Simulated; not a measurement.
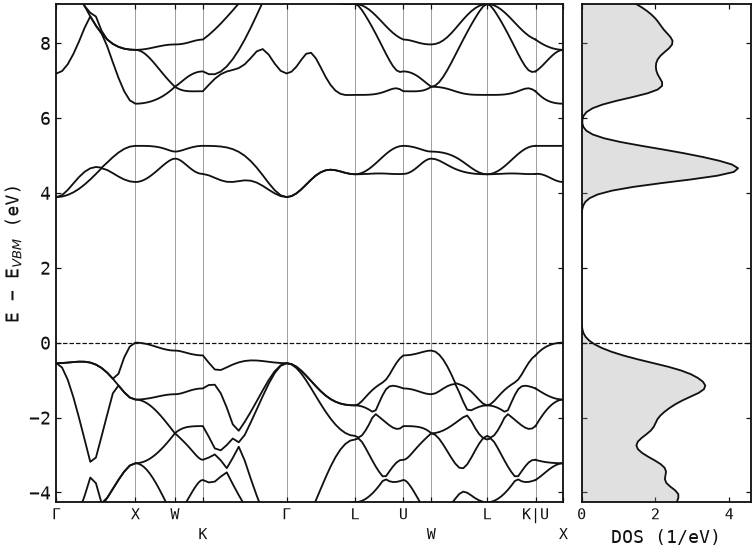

Band structure and density of states. Energies are counted from the top of the valence band. The DOS curve is built from the levels of the k mesh with Gaussians 0.55 eV wide, which also blur the band edges; ripples of that width can come from the mesh.

Which Bravais lattice do the labels of the path belong to?

A face-centred cubic lattice: the path Γ–X–W–K–Γ–L–U–W–L–K|U–X runs through the special points of its Brillouin zone.

Calculation on fluorite-type ZrO2, space group Fm-3m (No. 225), 3 atoms in the primitive cell; cubic a = 5.090 Å.

r2SCAN, built-in PAW, no spin polarisation, no spin-orbit coupling, 9×9×9 k mesh, 500 eV cutoff.

Metal, semiconductor or insulator, and what is the gap?

A wide-gap semiconductor or insulator. The gap along this path is 3.88 eV and indirect, from the valence-band top at X to the conduction-band bottom at Γ; the smallest direct gap is 4.29 eV, at X.

What are the direct gaps at L, X and K?

The direct gaps are 6.17 eV at L, 4.29 eV at X and 4.84 eV at K.

Where is the tallest peak of the filled states in the window?

Within the window shown, the tallest peak of the filled states lies 1.1 eV under the valence-band top, at about 3.4 states per eV and cell.

How many bands meet at the valence-band top?

The top valence level at X is a single band, not degenerate (spin aside).

The PAW data sets were made with another functional. LDA, GGA and most meta-GGA functionals understate gaps. The usual form of ZrO2 is monoclinic (baddeleyite).

A run of the r2SCAN band structure behind this (3 atoms in its input) took 6 s of wall time on one thread of Intel Xeon at 2.3 GHz. The command was `dft run input.yaml --threads 1 --pin off --max-ram 3584MiB --backend cpu --events-out ev --progress --plain --runs-dir out`. The host was shared with other jobs. The program was a development build.
